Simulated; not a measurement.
System: Sr₂CuO₃, space group Immm (No. 71), 6 atoms in the primitive cell.

```
Sr Cu O
1.0
    -1.74250    1.95600    6.34400
     1.74250   -1.95600    6.34400
     1.74250    1.95600   -6.34400
Sr Cu O
2 1 3
Direct
  0.85240 0.35240 0.50000
  0.14760 0.64760 0.50000
  0.50000 0.00000 0.50000
  0.00000 0.00000 0.00000
  0.65400 0.15400 0.50000
  0.34600 0.84600 0.50000
```

PBEsol, Cu d U = 5 eV, built-in PAW, no spin polarisation, no spin-orbit coupling, 10×10×10 k mesh in the self-consistent step, 420 eV cutoff, Fermi-Dirac smearing of 0.05 eV.

What will the density of states look like?

It is a metal. The density of states at the Fermi level is about 0.73 per eV and cell (mean within 0.25 eV), or 0.12 per atom. By projected weight, the states within 0.3 eV of the Fermi level are O (61 %) and Cu (38 %). The tallest peak in the window is at −5.0 eV.

The density of states comes from the program's own step for it, whose mesh and broadening can differ from those of the self-consistent step. An odd number of electrons without spin polarisation forces a metal; a magnetic or distorted state may lie lower. The run has no spin polarisation, though such a crystal can be magnetic. The PAW data sets were made with another functional.

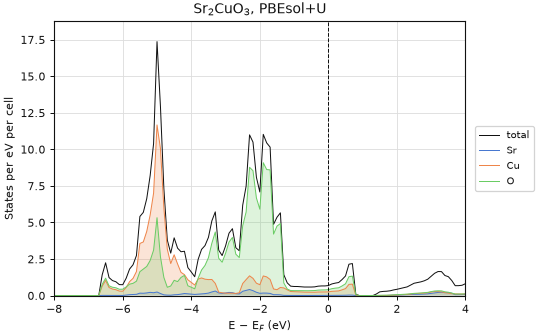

Density of states. Energies are counted from the Fermi level. The partial curves are projected on Löwdin-orthogonalised atomic shells; they sum to less than the total at higher energies, where shells that weren't projected contribute.

The run behind this (6 atoms in its input) took 67 s of wall time on 2 threads of Arm Neoverse V2, with a peak memory of 1.6 GiB. Command: `dft run input.yaml --threads 2 --pin off --max-ram 5632MiB --backend cpu --events-out ev --progress --plain --runs-dir out`. The host was shared, so the time is rough. The program was a development build.
